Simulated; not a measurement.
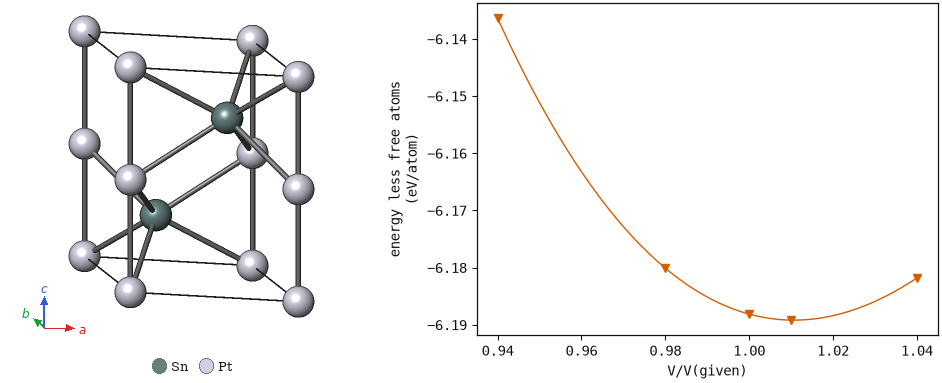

Plotted: energy less free atoms against V/V(given) for SnPt, space group P6_3/mmc (No. 194). The conventional cell is drawn beside the plot.

Cell as given: a = 4.101 Å, b = 4.101 Å, c = 5.441 Å, α = 90.00°, β = 90.00°, γ = 120.00°; 4 atoms.

Calculation: periodic Kohn-Sham DFT of a crystal at fixed atoms, scaled to the stated factor times the given cell, energy less spherical unpolarised free atoms. Level: PBEsol.

method all-electron LAPW; relativity scalar; k mesh 9×9×6; occupations Fermi–Dirac; smearing width 0.08 eV; basis error target 0.5 (meV/atom); nucleus Gaussian.

V(given) is 19.81 Å³/atom.

Tabulate the plotted points.

| V/V(given) | energy less free atoms (eV/atom) |
| --- | --- |
| 0.94 | −6.1364 |
| 0.98 | −6.1801 |
| 1.00 | −6.1881 |
| 1.01 | −6.1892 |
| 1.04 | −6.1818 |

Keep in mind: no spin-orbit coupling on heavy atoms; the atomic fractions, and in a volume scan the shape, are frozen while scaling, which makes layered, chain and framework solids too stiff.

Cost: 5 timed runs behind this (inputs of 4 atoms) took 57 to 91 s of wall time each (median 61 s), on one thread of Intel Xeon 6975P-C (Granite Rapids). Launch command: `dft run input.yaml --threads 1 --pin off --max-ram 4096MiB --backend cpu --events-out ev --progress --plain --runs-dir out`. The hosts were shared, and the program was a development build.
